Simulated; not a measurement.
# GeSi7: a failed or faulty run and its cure

System: GeSi7 (P-43m, 8 atoms in the cell).
Method of run A: DFT, PBE, plane waves, PAW, PAW set soft_1.

The structure derives from a Materials Project entry. Text and figures count atoms from 1; the logs count them from 0 in places.

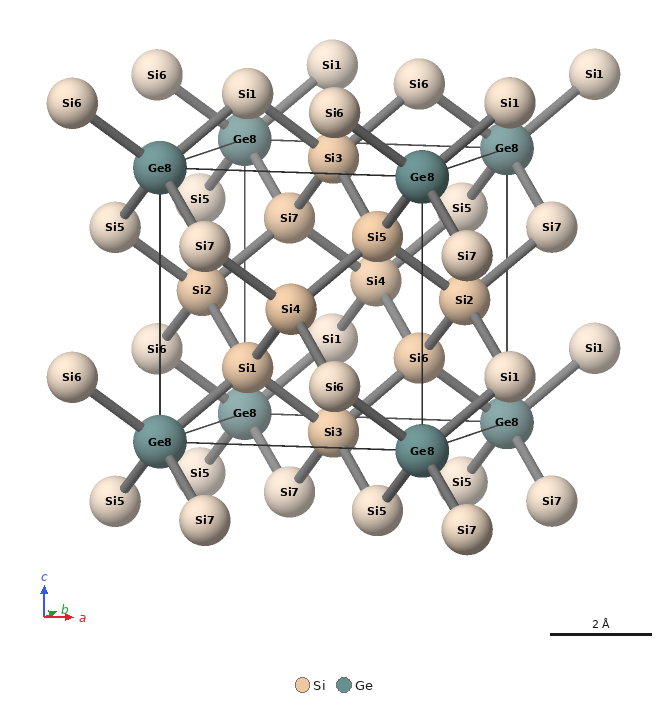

The structure as given in the input (ball-and-stick view of the cell of the calculation, seen slightly off an axis; neighbours outside the cell are drawn fainter; atoms are numbered from 1 in the order of the input). An atom can appear more than once, as a periodic image. Near neighbours in the periodic cell (some may lie outside the picture): Si has 1 Ge at 2.39 Å and 3 Si at 2.36 Å; Si has 4 Si at 2.36 Å; Ge has 4 Si at 2.39 Å.

**Input, run A**
```yaml
crystal:
  lattice:
    - [5.46539507, 0.0, 0.0]
    - [0.0, 5.46539507, 0.0]
    - [0.0, 0.0, 5.46539507]
  atoms:
    - { symbol: Si, position: [0.25261521, 0.25261521, 0.25261521] }
    - { symbol: Si, position: [0.0, 0.5, 0.5] }
    - { symbol: Si, position: [0.5, 0.5, 0.0] }
    - { symbol: Si, position: [0.5, 0.0, 0.5] }
    - { symbol: Si, position: [0.74738479, 0.25261521, 0.74738479] }
    - { symbol: Si, position: [0.74738479, 0.74738479, 0.25261521] }
    - { symbol: Si, position: [0.25261521, 0.74738479, 0.74738479] }
    - { symbol: Ge, position: [0.0, 0.0, 0.0] }
basis:
  ecutwfc: 420
kpoints:
  mp_grid: { grid: [8, 8, 8] }
hamiltonian:
  xc: pbe
  pseudopotentials: { kind: paw, paw: { folder: soft_1 } }
scf:
  occupations: { method: gaussian, width: 0.02 }
  NELM: 400
  max_iter: 80
output:
  forces: true
  eigenvalues: true
  stress: true
relax:
  adjacent_minimum: "off"
  f_tol: 0.005
  max_steps: 80
  cell: { stress_tol: 0.05 }
```

Launched with:
```bash
dft run input.yaml --threads 4 --pin off --max-ram 8192MiB --backend cpu --events-out ev --progress --plain --runs-dir out
```

Hardware: 4 threads of Arm Neoverse V2, 24 GiB of memory available, shared host.

**Output (run A)**
```
Error: YAML parse error: error: line 24 column 3: unknown field `NELM`, expected one of max_iter, algorithm, n_extra_bands, self_checks, convergence, lower_state_search, omitted_lower_state_checks, lower_solution_reach, mixing, occupations, eigensolver, initial_density, exx
  --> <input>:24:3
   |
22 | scf:
23 |   occupations: { method: gaussian, width: 0.02 }
24 |   NELM: 400
   |   ^ unknown field `NELM`, expected one of max_iter, algorithm, n_extra_bands, self_checks, convergence, lower_state_search, omitted_lower_state_checks, lower_solution_reach, mixing, occupations, eigensolver, initial_density, exx
25 |   max_iter: 80
26 | output:
   |
```

**What should be changed in this input?**

This input holds a deliberate fault: a keyword of another program (`scf.NELM`). The program refused the input: “YAML parse error: error: line 24 column 3: unknown field `NELM`, expected one of max_iter, algorithm, n_extra_bands, self_checks, convergence, lower_state_search, omitted_lower_state_checks, lower_solution_reach, mixing, occupations, eigensolver, initial_density, exx --> <input>:24:3 | 22 | scf: 23 | occupations: { …”

A run of the same system that converges differs from this input as follows (lines with − go, lines with + come):
```diff
-  NELM: 400
-  max_iter: 80
```

**Output, shortened to warnings, some set-up lines, iterations and results (run B)**
```
Basis set: ecut = 420 eV, 3191 PW (Γ), exchange–correlation on 80×80×80 points (8 copies of the dense FFT grid, shifted against one another)
Symmetry: 24 space group operations
k-points: 35 of 512 (time reversal used)
Initial density: superposition of atomic densities (chi_scale 0.1, normalization cell, long waves kept (reshape's long-wave potential 0.01 eV rms))
[...]
SCF iter   1: F=—  HF=-8746.250541 eV  |F-HF|=—  |Δ(HF+E_count)|=         —  Δρ=4.50e-2  dr2=3.05e0  ethr=3.10e-3  ⟨swp⟩=8.9  Hψ=5777  notcnv=0
SCF iter   2: F=—  HF=-8745.799846 eV  |F-HF|=—  |Δ(HF+E_count)|=   4.51e-1  Δρ=2.63e-2  dr2=1.08e0  ethr=3.10e-3  ⟨swp⟩=2.1  Hψ=1464  notcnv=0  defer=75
SCF iter   3: F=—  HF=-8745.594303 eV  |F-HF|=—  |Δ(HF+E_count)|=   2.06e-1  Δρ=2.85e-3  dr2=1.43e-2  ethr=2.56e-3  ⟨swp⟩=3.2  Hψ=1833  notcnv=0  defer=89
SCF iter   4: F=—  HF=-8745.588725 eV  |F-HF|=—  |Δ(HF+E_count)|=   5.58e-3  Δρ=1.69e-3  dr2=5.53e-3  ethr=3.41e-5  ⟨swp⟩=2.8  Hψ=1891  notcnv=0  defer=104
SCF iter   5: F=—  HF=-8745.593151 eV  |F-HF|=—  |Δ(HF+E_count)|=   4.43e-3  Δρ=5.19e-4  dr2=5.82e-4  ethr=1.32e-5  ⟨swp⟩=2.0  Hψ=1822  notcnv=0  defer=104
[... 20 lines ...]
SCF iter   4: F=—  HF=-8745.611275 eV  |F-HF|=—  |Δ(HF+E_count)|=   1.60e-8  Δρ=1.03e-6  dr2=8.08e-10  ethr=7.21e-12  ⟨swp⟩=2.0  Hψ=1749  notcnv=0
SCF iter   5: F=—  HF=-8745.611275 eV  |F-HF|=—  |Δ(HF+E_count)|=   2.02e-8  Δρ=2.80e-7  dr2=9.93e-11  ethr=1.92e-12  ⟨swp⟩=2.0  Hψ=1750  notcnv=0
SCF iter   6: F=-8745.611275 eV  HF=-8745.611275 eV  |F-HF|=7.28e-12  |Δ(HF+E_count)|=   1.26e-9  Δρ=6.50e-8  dr2=6.25e-12  ethr=1.00e-12  ⟨swp⟩=4.3  Hψ=3244  notcnv=0
SCF 4 converged in 6 iterations: F = -8745.611275 eV  dr2 = 6.25e-12
relax step   4: F+E_penalty+E_count = -8745.61127484 eV  Δ(F+E_penalty+E_count) = -1.334e-4 eV  max|allowed force component| = 3.271e-3 eV/Å  Δτ_max = 0.0000 Å  P = +0.006 …
basis re-selected at this cell: Δ(F+E_penalty+E_count) = -1.334e-4 eV, ΔP = +0.000 GPa vs the last step (what re-selecting the basis moved, of the pressure what is left beyond the Pulay correction that the steps carried, after the strain that the cell walked since its last selection, with what the …
SCF converged after 6 iterations
Free energy (F): -8745.611275 eV
Harris-Foulkes:  -8745.611275 eV  (|F-HF|=7.28e-12)
Internal energy: -8745.611275 eV  (E = F + TS)
E sigma→0 (E₀):  -8745.611275 eV
Fermi energy:    6.507088 eV
--- Per-component energies (eV) ---
  E_band       = -138.847265
  E_kinetic    = 374.482916
  E_local      = -2991.861799  (includes V_loc(G=0)·N_el)
  E_nonlocal   = 376.676760
  E_hartree    = 1401.248720
  E_xc         = -465.224235
  E_vxc        = -397.240933  (∫ρ·V_xc dr)
  E_paw        = -5594.573035  (= ΣΔE_a)
  E_vpaw       = -303.401942  (= ΣTr[D̂ρ^β])
  E_aug_tail   = 0.000292  (compensation charges beyond the density's cutoff)
  E_ewald      = -1846.360893
  E_smearing   = -0.000000  (= −TS)
  E_closure    = -0.000000  (closes the sum)
  Σ components = -8745.611275   (vs F -8745.611275, Δ=0.00e0)
--- Forces (eV/Å), atoms counted from 1 ---
  atom   1  Si     0.00327050     0.00327050     0.00327050
  atom   2  Si    -0.00000000    -0.00000000     0.00000000
  atom   3  Si    -0.00000000    -0.00000000     0.00000000
  atom   4  Si    -0.00000000    -0.00000000     0.00000000
  atom   5  Si    -0.00327050     0.00327050    -0.00327050
  atom   6  Si    -0.00327050    -0.00327050     0.00327050
  atom   7  Si     0.00327050    -0.00327050    -0.00327050
  atom   8  Ge    -0.00000000    -0.00000000     0.00000000
  max |Σ_I F_I| component: 5.39e-17 eV/Å
--- Stress (GPa, compression-positive) ---
        0.005897      -0.000000      -0.000000
       -0.000000       0.005897      -0.000000
       -0.000000      -0.000000       0.005897
  P = ⅓ Tr σ = 0.0059 GPa (0.059 kbar)
--- Relaxed structure (3 steps of the walk, 3 accepted, 1 SCFs on fresh bases) ---
  F+E_penalty+E_count = -8745.61127484 eV   max|allowed force component| = 3.271e-3 eV/Å   (the final SCF, on the basis selected at the relaxed cell)
  cell:  # Å, volume = 166.4202 Å³
    - [5.500498075792586, 3.851859888774472e-34, -5.777789833161707e-34]
    - [-2.5679065925163148e-34, 5.500498075792586, -2.118522938825959e-33]
[...]
```

**The two runs side by side**

| quantity | run A | run B |
| --- | --- | --- |
| outcome | refused | converged |
| free energy per atom (eV) | – | −1093.2014 |
| gap on the mesh (eV) | – | 0.42 |
| pressure (GPa) | – | 0.01 |
| volume per atom (Å³) | – | 20.80 |
| largest force (eV/Å) | – | 0.006 |
| SCF iterations | – | 22 |
| irreducible k-points | – | 35 |
